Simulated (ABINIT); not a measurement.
## Run report: TiNi, hubbard response calculation (part 3 of 3)

TiNi (Pm-3m, 2 atoms in the cell); Kohn-Sham DFT of a periodic cell, LDA-PZ, DFT+U, JTH PAW LDA v2.0, spin-polarised (ABINIT 10.8.3); cutoff 1115.67 eV, 4×4×4 k-mesh, fermi-dirac of 0.136 eV, collinear spins. The structure derives from a Materials Project entry.

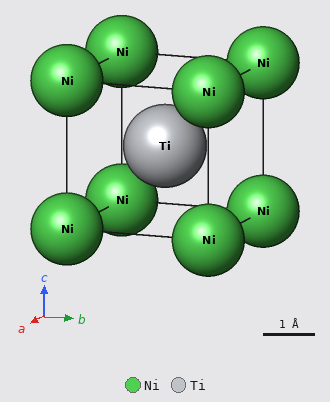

**Figure 1.** The structure as given in the input (spheres-only view of the cell of the calculation, seen slightly off an axis). An atom can appear more than once, as a periodic image.

### What the program printed, continued
```
 Eigenvalues (hartree) for nkpt=  36  k points, SPIN DOWN:
 kpt#   1, nband= 20, wtk=  0.01563, kpt=  0.0000  0.0000  0.0000 (reduced coord)
  -3.39762   -1.95810   -1.95810   -1.95810   -1.71629   -0.84963   -0.84963   -0.84963
   0.07475    0.21605    0.21605    0.28580    0.28580    0.28580    0.37689    0.37689
   0.45704    0.45704    0.45704    0.68151
      occupation numbers for kpt#   1
   1.00000    1.00000    1.00000    1.00000    1.00000    1.00000    1.00000    1.00000
   1.00000    1.00000    1.00000    1.00000    1.00000    1.00000    0.06290    0.06290
   0.00000    0.00000    0.00000    0.00000
 prteigrs : prtvol=0 or 1, do not print more k-points.

--- !EnergyTerms
iteration_state     : {dtset: 2, }
comment             : Components of total free energy in Hartree
kinetic             :  3.67465495678555E+01
hartree             :  5.72446832486085E+01
xc                  : -9.84593231700795E+00
Ewald energy        : -1.48255911770368E+02
psp_core            :  7.77355424073887E+00
local_psp           : -1.67132527931164E+02
PAW spherical_terms : -6.21671327983015E+00
internal            : -2.29686298241168E+02
'-kT*entropy'       : -5.58290967342960E-03
total_energy        : -2.29691881150841E+02
total_energy_eV     : -6.25023449556150E+03
...

--- !EnergyTermsDC
iteration_state     : {dtset: 2, }
comment             : '"Double-counting" decomposition of free energy'
band_energy         : -2.33703132281081E+01
Ewald energy        : -1.48255911770368E+02
psp_core            :  7.77355424073887E+00
xc_dc               : -5.47888634697674E+01
PAW spherical_terms : -1.10308424030928E+01
internal            : -2.29672376630598E+02
'-kT*entropy'       : -5.58290967342960E-03
total_energy_dc     : -2.29677959540271E+02
total_energy_dc_eV  : -6.24985566923912E+03
...

--- !EnergyTermsWithPAWCore
iteration_state     : {dtset: 2, }
comment             : 'Components of total free energy, including PAW core contributions'
Total energy        : -2.37031962389205E+03
Total energy DC     : -2.37030570228148E+03
Total energy (eV)   : -6.44996828121549E+04
Total energy DC (eV): -6.44993039858325E+04
...

 Cartesian components of stress tensor (hartree/bohr^3)
  sigma(1 1)=  2.93844790E-04  sigma(3 2)=  3.86351815E-10
  sigma(2 2)=  2.93845276E-04  sigma(3 1)=  2.08247200E-10
  sigma(3 3)=  2.93845399E-04  sigma(2 1)= -1.75427146E-10

-Cartesian components of stress tensor (GPa)         [Pressure= -8.6452E+00 GPa]
- sigma(1 1)=  8.64521219E+00  sigma(3 2)=  1.13668628E-05
- sigma(2 2)=  8.64522650E+00  sigma(3 1)=  6.12684416E-06
- sigma(3 3)=  8.64523012E+00  sigma(2 1)= -5.16124483E-06

================================================================================
== DATASET  3 ==================================================================

--- !DatasetInfo
iteration_state: {dtset: 3, }
dimensions: {natom: 2, nkpt: 36, mband: 20, nsppol: 2, nspinor: 1, nspden: 2, mpw: 2284, }
cutoff_energies: {ecut:  41.0, pawecutdg:  63.0, }
electrons: {nelect:   3.00000000E+01, charge:   0.00000000E+00, occopt:   3.00000000E+00, tsmear:   4.99790782E-03, }
meta: {optdriver: 0, ionmov: 0, optcell: 0, iscf: 17, paral_kgb: 0, }
...

 Real(R)+Recip(G) space primitive vectors, cartesian coordinates (Bohr,Bohr^-1):
 R(1)=  5.6466266  0.0000000  0.0000000  G(1)=  0.1770969  0.0000000  0.0000000
 R(2)=  0.0000000  5.6466266  0.0000000  G(2)=  0.0000000  0.1770969  0.0000000
 R(3)=  0.0000000  0.0000000  5.6466266  G(3)=  0.0000000  0.0000000  0.1770969
 Unit cell volume ucvol=  1.8003926E+02 bohr^3
 Angles (23,13,12)=  9.00000000E+01  9.00000000E+01  9.00000000E+01 degrees

 Coarse grid specifications (used for wave-functions):

 getcut: wavevector=  0.0000  0.0000  0.0000  ngfft=  36  36  36
         ecut(hartree)=     41.000   => boxcut(ratio)=   2.21185

 getcut : COMMENT -
  Note that boxcut > 2.2 ; recall that boxcut=Gcut(box)/Gcut(sphere) = 2
  is sufficient for exact treatment of convolution.
  Such a large boxcut is a waste : you could raise ecut
  e.g. ecut=   50.146037 Hartrees makes boxcut=2

 Fine grid specifications (used for densities):

 getcut: wavevector=  0.0000  0.0000  0.0000  ngfft=  45  45  45
         ecut(hartree)=     63.000   => boxcut(ratio)=   2.18086
--------------------------------------------------------------------------------

-inwffil : will read wavefunctions from disk file runi_DS3_WFK

 ******************************************
 DFT+U Method used: FLL
 ******************************************

================================================================================

--- !BeginCycle
iteration_state: {dtset: 3, }
solver: {iscf: 17, nstep: 120, nline: 4, wfoptalg: 10, }
tolerances: {tolvrs: 1.00E-09, }
...

     iter   Etot(hartree)      deltaE(h)  residm     nres2   difmagsph maxmagsph
 ETOT  1  -229.66413352829    -2.297E+02 5.124E-07 1.916E-01 2.224E-06 2.224E-06
 ETOT  2  -229.66479436524    -6.608E-04 6.201E-06 1.678E+00 1.190E-06 2.064E-06
 ETOT  3  -229.66400213988     7.922E-04 1.695E-04 2.827E-03 4.481E-06 6.545E-06
 ETOT  4  -229.66405551629    -5.338E-05 2.208E-06 1.512E-03 4.174E-06 2.371E-06
 ETOT  5  -229.66405520526     3.110E-07 1.462E-07 1.652E-03 2.994E-07 2.108E-06
 ETOT  6  -229.66405437082     8.344E-07 4.227E-08 4.570E-04 3.372E-07 1.833E-06
 ETOT  7  -229.66405408822     2.826E-07 1.331E-08 9.520E-05 3.226E-07 1.510E-06
 ETOT  8  -229.66405402721     6.101E-08 2.950E-09 9.866E-06 4.559E-07 1.054E-06
 ETOT  9  -229.66405402132     5.890E-09 1.379E-09 2.575E-07 4.467E-07 6.075E-07
 ETOT 10  -229.66405402145    -1.257E-10 1.543E-10 1.526E-07 4.661E-08 5.609E-07
 ETOT 11  -229.66405402137     7.682E-11 1.657E-11 8.362E-09 1.571E-07 4.039E-07
 ETOT 12  -229.66405402136     6.963E-12 7.060E-12 3.051E-10 1.220E-07 2.819E-07

 At SCF step   12       nres2   =  3.05E-10 < tolvrs=  1.00E-09 =>converged.

 Cartesian components of stress tensor (hartree/bohr^3)
  sigma(1 1)=  2.93787936E-04  sigma(3 2)=  5.46851356E-10
  sigma(2 2)=  2.93788199E-04  sigma(3 1)=  2.26785375E-10
  sigma(3 3)=  2.93788169E-04  sigma(2 1)= -2.01353765E-10

--- !ResultsGS
iteration_state: {dtset: 3, }
comment   : Summary of ground state results
lattice_vectors:
- [  5.6466266,   0.0000000,   0.0000000, ]
- [  0.0000000,   5.6466266,   0.0000000, ]
- [  0.0000000,   0.0000000,   5.6466266, ]
lattice_lengths: [   5.64663,    5.64663,    5.64663, ]
lattice_angles: [ 90.000,  90.000,  90.000, ] # degrees, (23, 13, 12)
lattice_volume:   1.8003926E+02
convergence: {deltae:  6.963E-12, res2:  3.051E-10, residm:  7.060E-12, diffor: null, }
etotal    :  -2.29664054E+02
entropy   :   0.00000000E+00
fermie    :   3.63649393E-01
cartesian_stress_tensor: # hartree/bohr^3
- [  2.93787936E-04,  -2.01353765E-10,   2.26785375E-10, ]
- [ -2.01353765E-10,   2.93788199E-04,   5.46851356E-10, ]
- [  2.26785375E-10,   5.46851356E-10,   2.93788169E-04, ]
pressure_GPa:  -8.6435E+00
xred      :
- [  0.0000E+00,   0.0000E+00,   0.0000E+00, Ni]
- [  5.0000E-01,   5.0000E-01,   5.0000E-01, Ti]
cartesian_forces: # hartree/bohr
- [ -2.68639037E-09,   2.19370327E-09,   1.52125230E-09, ]
- [  2.68639037E-09,  -2.19370327E-09,  -1.52125230E-09, ]
force_length_stats: {min:   3.78724647E-09, max:   3.78724647E-09, mean:   3.78724647E-09, }
...

 Integrated electronic and magnetization densities in atomic spheres:
 ------------------------------------------------------------------------------------------------------------
 Radius=ratsph(iatom), smearing ratsm=  0.0000. Diff(up-dn)=approximate z local magnetic moment.
    Atom    Radius    up_density   dn_density  Total(up+dn)  Diff(up-dn)
    1 Ni   1.81432     7.964522     7.964521     15.929043     0.000000
    2 Ti   2.30803     5.100141     5.100141     10.200281     0.000000
 ------------------------------------------------------------------------------------------------------------
  Sum:                13.064662    13.064662     26.129324     0.000000
 Total magnetization (from the atomic spheres):                0.000000
 Total magnetization (exact up - dn):                          0.000000

 ---------- DFT+U DATA ---------------------------------------------------

 ====== For Atom     1, occupations for correlated orbitals. lpawu =   2

 Atom   1. Occ. for lpawu and for spin  1 =   3.78228
 Atom   1. Occ. for lpawu and for spin  2 =   3.78228
 => On atom   1,  local Mag. for lpawu is       -0.000000

 == Occupation matrix for correlated orbitals:

 Occupation matrix for spin  1
     0.75523    0.00000   -0.00000    0.00000    0.00000
     0.00000    0.75523    0.00000   -0.00000   -0.00000
    -0.00000    0.00000    0.75830    0.00000   -0.00000
     0.00000   -0.00000    0.00000    0.75523   -0.00000
     0.00000   -0.00000   -0.00000   -0.00000    0.75830

 Occupation matrix for spin  2
     0.75523   -0.00000    0.00000    0.00000   -0.00000
    -0.00000    0.75523   -0.00000   -0.00000    0.00000
     0.00000   -0.00000    0.75830   -0.00000    0.00000
     0.00000   -0.00000   -0.00000    0.75523    0.00000
    -0.00000    0.00000    0.00000    0.00000    0.75830

 ---------- calculate U, (J) start ----------

 All pawujat  ok and equal to   1
 macro_uj=1 and nspden=2: standard determination of Hubbard U-parameter

*********************************************************************
************************  Linear Response U  ************************

 Info printed for perturbed atom:    1

  Perturbations           Occupations
 --------------- -----------------------------
    alpha [eV]     Unscreened      Screened
 --------------- -----------------------------
   0.0000000000   7.5773858198   7.5773858198
   0.1000000000   7.5520225104   7.5645661255

                    Scalar response functions:
                    Chi0 [eV^-1]:     -0.56363
                    Chi [eV^-1]:      -0.12820

 The scalar U from the two-point regression scheme is   6.02628 eV.
*********************************************************************
*********************************************************************
Note: For more reliable linear regressions of the response
matrices, it is advised that you have more than two points.
See the LRUJ protocol for more information.

 URES      ii    nat       r_max    U(J)[eV]   U_ASA[eV]   U_inf[eV]
 URES       1      1     0.00000     1.50657     1.21157     1.17208
 URES       2      8     9.78020     5.28230     4.24799     4.10951
 URES       3     27     9.78020     5.80337     4.66703     4.51490
 URES       4     64    19.56050     5.93214     4.77059     4.61508
 URES       5    125    19.56050     5.97807     4.80753     4.65081
 URES       6    216    29.34070     5.99838     4.82386     4.66661

 ---------- calculate U, (J) end --------------

================================================================================

 ----iterations are completed or convergence reached----

 Mean square residual over all n,k,spin=   13.556E-14; max=  70.597E-13
 reduced coordinates (array xred) for    2 atoms
       0.000000000000      0.000000000000      0.000000000000
       0.500000000000      0.500000000000      0.500000000000
 rms dE/dt=  1.5383E-08; max dE/dt=  1.4131E-08; dE/dt below (all hartree)
    1      -0.000000000389     -0.000000010643     -0.000000005847
    2      -0.000000030727      0.000000014131      0.000000011332

 cartesian coordinates (angstrom) at end:
    1      0.00000000000000     0.00000000000000     0.00000000000000
    2      1.49403306500000     1.49403306500000     1.49403306500000

 cartesian forces (hartree/bohr) at end:
    1     -0.00000000268639     0.00000000219370     0.00000000152125
    2      0.00000000268639    -0.00000000219370    -0.00000000152125
 frms,max,avg= 2.1865678E-09 2.6863904E-09   2.755E-09 -3.088E-10 -4.857E-10 h/b

 cartesian forces (eV/Angstrom) at end:
    1     -0.00000013813975     0.00000011280476     0.00000007822594
    2      0.00000013813975    -0.00000011280476    -0.00000007822594
 frms,max,avg= 1.1243784E-07 1.3813975E-07   1.417E-07 -1.588E-08 -2.498E-08 e/A
 length scales=  1.000000000000  1.000000000000  1.000000000000 bohr
              =  0.529177210544  0.529177210544  0.529177210544 angstroms
 Fermi (or HOMO) energy (hartree) =   0.36365   Average Vxc (hartree)=  -0.45713
 Magnetization (Bohr magneton)=  3.92931298E-07
 Total spin up =  1.50000002E+01   Total spin down =  1.49999998E+01
 Eigenvalues (hartree) for nkpt=  36  k points, SPIN UP:
 kpt#   1, nband= 20, wtk=  0.01563, kpt=  0.0000  0.0000  0.0000 (reduced coord)
  -3.39917   -1.95961   -1.95961   -1.95961   -1.71602   -0.84936   -0.84936   -0.84936
   0.07469    0.21636    0.21636    0.28620    0.28620    0.28620    0.37721    0.37721
   0.45731    0.45731    0.45731    0.68141
      occupation numbers for kpt#   1
   1.00000    1.00000    1.00000    1.00000    1.00000    1.00000    1.00000    1.00000
   1.00000    1.00000    1.00000    1.00000    1.00000    1.00000    0.06225    0.06225
   0.00000    0.00000    0.00000    0.00000
 prteigrs : prtvol=0 or 1, do not print more k-points.

 Eigenvalues (hartree) for nkpt=  36  k points, SPIN DOWN:
 kpt#   1, nband= 20, wtk=  0.01563, kpt=  0.0000  0.0000  0.0000 (reduced coord)
  -3.39917   -1.95961   -1.95961   -1.95961   -1.71602   -0.84936   -0.84936   -0.84936
   0.07469    0.21636    0.21636    0.28620    0.28620    0.28620    0.37721    0.37721
   0.45731    0.45731    0.45731    0.68141
      occupation numbers for kpt#   1
   1.00000    1.00000    1.00000    1.00000    1.00000    1.00000    1.00000    1.00000
   1.00000    1.00000    1.00000    1.00000    1.00000    1.00000    0.06225    0.06225
   0.00000    0.00000    0.00000    0.00000
 prteigrs : prtvol=0 or 1, do not print more k-points.

--- !EnergyTerms
iteration_state     : {dtset: 3, }
comment             : Components of total free energy in Hartree
kinetic             :  3.67355477572380E+01
hartree             :  5.72242184121982E+01
xc                  : -9.84469844402087E+00
Ewald energy        : -1.48255911770368E+02
psp_core            :  7.77355424073887E+00
local_psp           : -1.67105422692945E+02
PAW spherical_terms : -6.21356126889218E+00
internal            : -2.29686273766052E+02
'-kT*entropy'       : -5.58796330524375E-03
total_energy        : -2.29691861729357E+02
total_energy_eV     : -6.25023396707600E+03
...

--- !EnergyTermsDC
iteration_state     : {dtset: 3, }
comment             : '"Double-counting" decomposition of free energy'
band_energy         : -2.33764617236583E+01
Ewald energy        : -1.48255911770368E+02
psp_core            :  7.77355424073887E+00
xc_dc               : -5.47687998534869E+01
PAW spherical_terms : -1.10308469512834E+01
internal            : -2.29658466058058E+02
'-kT*entropy'       : -5.58796330524375E-03
total_energy_dc     : -2.29664054021363E+02
total_energy_dc_eV  : -6.24947728079316E+03
...

--- !EnergyTermsWithPAWCore
iteration_state     : {dtset: 3, }
comment             : 'Components of total free energy, including PAW core contributions'
Total energy        : -2.37031960447056E+03
Total energy DC     : -2.37029179676257E+03
Total energy (eV)   : -6.44996822836694E+04
Total energy DC (eV): -6.44989255973865E+04
...

 Cartesian components of stress tensor (hartree/bohr^3)
  sigma(1 1)=  2.93787936E-04  sigma(3 2)=  5.46851356E-10
  sigma(2 2)=  2.93788199E-04  sigma(3 1)=  2.26785375E-10
  sigma(3 3)=  2.93788169E-04  sigma(2 1)= -2.01353765E-10

-Cartesian components of stress tensor (GPa)         [Pressure= -8.6435E+00 GPa]
- sigma(1 1)=  8.64353948E+00  sigma(3 2)=  1.60889224E-05
- sigma(2 2)=  8.64354724E+00  sigma(3 1)=  6.67225609E-06
- sigma(3 3)=  8.64354636E+00  sigma(2 1)= -5.92403230E-06

== END DATASET(S) ==============================================================
================================================================================

 -outvars: echo values of variables after computation  --------
            acell      1.0000000000E+00  1.0000000000E+00  1.0000000000E+00 Bohr
           etotal1    -2.2971974808E+02
           etotal2    -2.2967795954E+02
           etotal3    -2.2966405402E+02
            fcart1     5.5492152067E-09 -4.0673456487E-09  8.7835449011E-10
                      -5.5492152067E-09  4.0673456487E-09 -8.7835449011E-10
            fcart2     1.5914298776E-10 -2.3741352180E-10 -2.5756721593E-10
                      -1.5914298776E-10  2.3741352180E-10  2.5756721593E-10
            fcart3    -2.6863903675E-09  2.1937032711E-09  1.5212522960E-09
                       2.6863903675E-09 -2.1937032711E-09 -1.5212522960E-09
            rprim      5.6466266318E+00  0.0000000000E+00  0.0000000000E+00
                       0.0000000000E+00  5.6466266318E+00  0.0000000000E+00
                       0.0000000000E+00  0.0000000000E+00  5.6466266318E+00
           strten1     2.9399087471E-04  2.9399105171E-04  2.9399104291E-04
                      -1.1741262812E-10  2.3123976857E-11 -4.2802501421E-11
           strten2     2.9384478992E-04  2.9384527607E-04  2.9384539904E-04
                       3.8635181476E-10  2.0824720032E-10 -1.7542714618E-10
           strten3     2.9378793569E-04  2.9378819921E-04  2.9378816936E-04
                       5.4685135575E-10  2.2678537489E-10 -2.0135376542E-10
           xangst      0.0000000000E+00  0.0000000000E+00  0.0000000000E+00
                       1.4940330650E+00  1.4940330650E+00  1.4940330650E+00
             xred      0.0000000000E+00  0.0000000000E+00  0.0000000000E+00
                       5.0000000000E-01  5.0000000000E-01  5.0000000000E-01
 Calculation completed.
```

This output came from the following input.

### Input
```
# Datasets
ndtset 3

# Pseudopotentials
pp_dirpath "./"
pseudos "Ni.LDA_PW-JTH.xml, Ti.LDA_PW-JTH.xml"

# Structure
structure "poscar:POSCAR"
natom 2

# Plane-wave basis
ecut 41.0
pawecutdg 63.0

# k points
kptopt 2
ngkpt 4 4 4
nshiftk 1
shiftk 0.0 0.0 0.0

# Exchange and correlation
ixc -1009

# Bands and occupations
nband 20
occopt 3
tsmear 0.136 eV

# Spin
nsppol 2
spinat
     0.0000000000     0.0000000000     1.0000000000
     0.0000000000     0.0000000000    -1.0000000000
nsym 1

# DFT+U
usepawu 1
lpawu 2 -1
upawu 2.0 0.0 eV
jpawu 0.0 0.0 eV
dmatpuopt 3

# SCF cycle
nstep 120
tolvrs 1.0e-9

# Output
prteig 0
prtebands 0
prtden 0
prtwf 0

# Linear response
irdwfk 1
macro_uj 1
pawujat 1
pawujv1 -0.1 eV
pawujv2 0.05 eV
pawujv3 0.1 eV
```

### File POSCAR
```
TiNi
1.0
    2.9880661300      0.0000000000      0.0000000000
    0.0000000000      2.9880661300      0.0000000000
    0.0000000000      0.0000000000      2.9880661300
Ni Ti
1 1
Direct
    0.0000000000      0.0000000000      0.0000000000  Ni
    0.5000000000      0.5000000000      0.5000000000  Ti
```

### File gs.abi
```
# Pseudopotentials
pp_dirpath "./"
pseudos "Ni.LDA_PW-JTH.xml, Ti.LDA_PW-JTH.xml"

# Structure
structure "poscar:POSCAR"
natom 2

# Plane-wave basis
ecut 41.0
pawecutdg 63.0

# k points
kptopt 2
ngkpt 4 4 4
nshiftk 1
shiftk 0.0 0.0 0.0

# Exchange and correlation
ixc -1009

# Bands and occupations
nband 20
occopt 3
tsmear 0.136 eV

# Spin
nsppol 2
spinat
     0.0000000000     0.0000000000     1.0000000000
     0.0000000000     0.0000000000    -1.0000000000
nsym 1

# DFT+U
usepawu 1
lpawu 2 -1
upawu 2.0 0.0 eV
jpawu 0.0 0.0 eV
dmatpuopt 3

# SCF cycle
nstep 120
tolvrs 1.0e-9

# Output
prteig 0
prtebands 0
prtden 0
```

Launched with:
```bash
abinit gs.abi > log 2>&1
ln -s gso_WFK runi_DS1_WFK
ln -s gso_WFK runi_DS2_WFK
ln -s gso_WFK runi_DS3_WFK
abinit run.abi > log 2>&1
lruj runo_DS1_LRUJ.nc runo_DS2_LRUJ.nc runo_DS3_LRUJ.nc > lruj.log 2>&1
```

### Results in brief

```json
{"quantity": "outcome", "value": "converged"}
{"quantity": "space group (tolerance 0.01 Å)", "value": "Pm-3m (221)"}
{"quantity": "electrons treated", "value": "30"}
{"quantity": "free energy", "value": "−6250.2344 eV"}
{"quantity": "Fermi energy", "value": "9.881 eV"}
{"quantity": "gap on the k-point mesh", "value": "none (metallic)"}
{"quantity": "net moment of the cell", "value": "0.00 μB"}
{"quantity": "pressure", "value": "−8.65 GPa"}
{"quantity": "largest force (length of the vector)", "value": "under 0.001 eV/Å"}
{"quantity": "hardware", "value": "1 thread of Arm Neoverse V1, 24 GiB of memory available, shared host"}
```

Points of doubt noted for this run: cell small for linear response; moments collapsed. The k-point mesh may be coarse for a cell of this size, so the results may not be converged.
